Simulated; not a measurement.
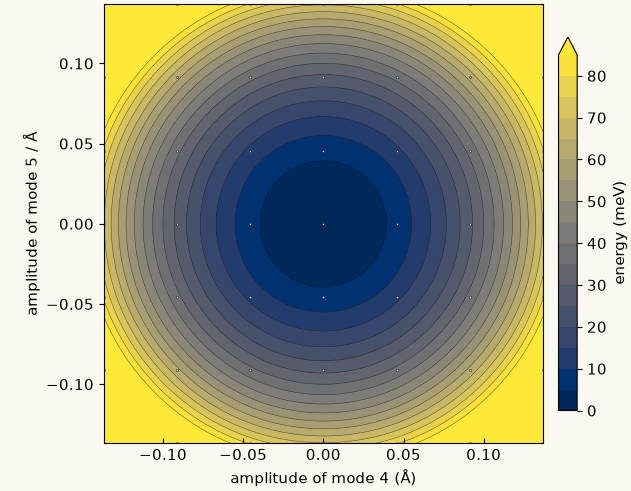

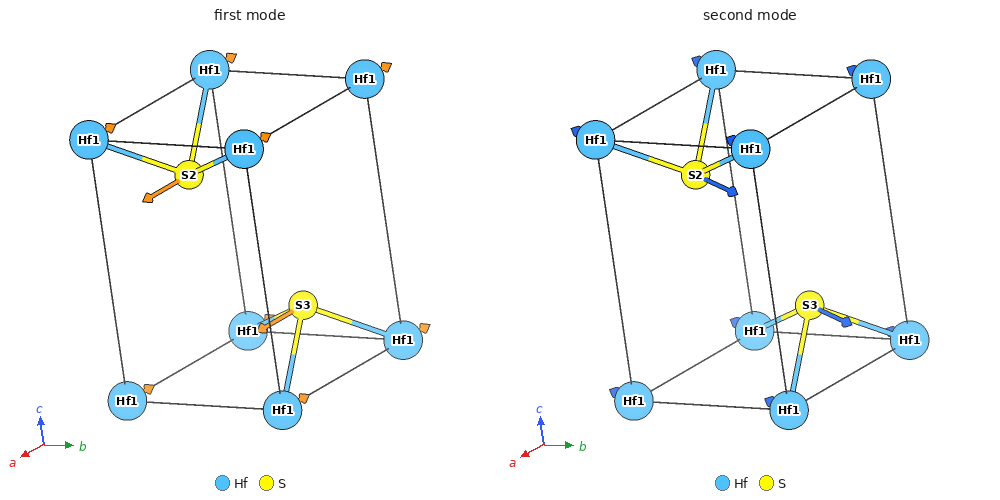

Energy landscape of HfS2 (P-3m1, No. 164; 3 atoms in the cell). The energy is mapped over two normal modes frozen in (zone-centre modes of the 3-atom cell of this scan). First axis: amplitude of mode 4 (142 cm⁻¹), largest displacement. Second axis: amplitude of mode 5 (142 cm⁻¹), largest displacement. Nothing is relaxed (the cell and all other modes fixed). The grid has 7 × 7 points; 16 points were computed and 33 follow by symmetry. Points are written as (first, second). Energies are in meV per cell, from the lowest grid point. The calculation used an electronic-structure code, DFT PBE, scalar-relativistic, plane waves, PAW. Settings: cutoff 420 eV, k-mesh 9×9×4 in the order of the run's cell vectors, gaussian smearing 0.05 eV, no spin polarisation.

The picture shows filled contours, dots at the grid points, one colour for all values above the top of the scale. Between grid points the surface is interpolated. The second picture is the structure at the lowest point

### Where are the wells?

The lowest grid point is at (0.000 Å, 0.000 Å). It is the only kind of minimum in the scanned range. The highest grid point, (−0.137 Å, −0.137 Å), lies 159 meV above the lowest. The gap on the k-mesh is 1.3 eV at the lowest point and runs from 1.3 to 1.8 eV over the map.

Each point was launched as `dft run input.yaml --threads 1 --pin off --max-ram 2048MiB --backend cpu --events-out ev --progress --plain --runs-dir out`. The whole map (16 points run) took 13 min on 1 thread of Arm Neoverse N1, on a shared host.

PAW datasets: the set soft_1.
